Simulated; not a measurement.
System: La on Zr in ZrSiO₄.

The given structure:
```
CELL_PARAMETERS angstrom
-3.30810 3.30810 2.98850
3.30810 -3.30810 2.98850
3.30810 3.30810 -2.98850
ATOMIC_POSITIONS crystal
Zr 0.00000 0.00000 0.00000
Zr 0.75000 0.25000 0.50000
Si 0.50000 0.50000 0.00000
Si 0.25000 0.75000 0.50000
O 0.13460 0.31900 0.81560
O 0.06900 0.75330 0.68440
O 0.06900 0.38460 0.31560
O 0.50330 0.31900 0.18440
O 0.68100 0.49670 0.81560
O 0.61540 0.93100 0.68440
O 0.24670 0.93100 0.31560
O 0.68100 0.86540 0.18440
```

How it was computed, with an electronic-structure code: plane-wave DFT with PAW datasets, no spin-orbit coupling: charge states of a defect in a supercell, each relaxed, energies with the Fermi level at the host's valence band top, point-charge and alignment terms added, levels over that top; states with a carrier in a band of the host get no energy and no level, and a charge is named only where none of them lies lower; host gap over the whole zone. Level: PBEsol.

```
                setting                   value
host atoms in supercell                      36
            wave cutoff                  420 eV
                 k mesh                   2×2×2
                k shift  (0, 0, 0) (mesh steps)
                xc grid                       2
      gaussian smearing                 0.02 eV
     start displacement                     0 Å
   electrons started on         no chosen atoms
               host gap                4.696 eV
```

Describe the result: the formation energy of each charge state against the Fermi level.

The stable charge changes at 0.79 eV (0/−1) above the valence band top. Of the charges run, the lowest is 0 at the valence band top, −1 at mid-gap and −1 at the conduction band bottom, 4.70 eV higher. With the Fermi level at mid-gap the formation energy is 2.4 eV against the elements' standard states.

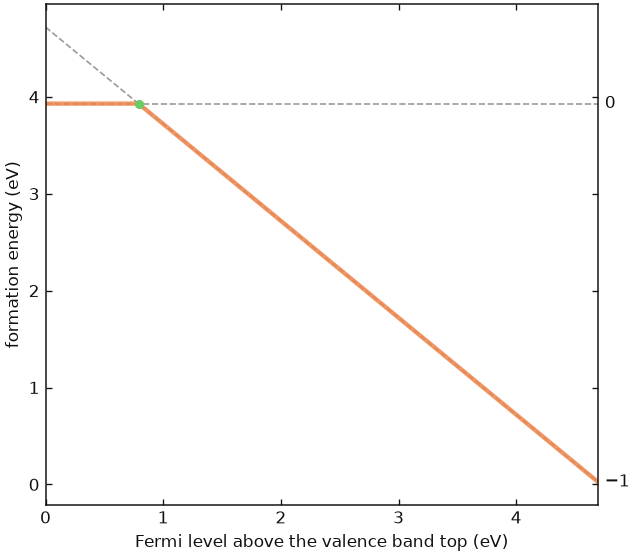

The thick line follows the lowest charge state; the axis spans the host's computed gap.

Caveats: no random start, atoms held to the supercell's symmetry; small supercell.

Wall-clock times with 36 atoms in the input: PBEsol single point, 4.3 s; PBEsol relaxation (2 runs), 20 to 46 s each. They ran on 8 threads of Arm Neoverse V1. Launch command: `dft run input.yaml --threads 8 --pin off --max-ram 16384MiB --backend cpu --events-out ev --progress --plain --runs-dir out`. Each time covers all that its run computed. The machines were shared, so the times are rough. The program was a development build.
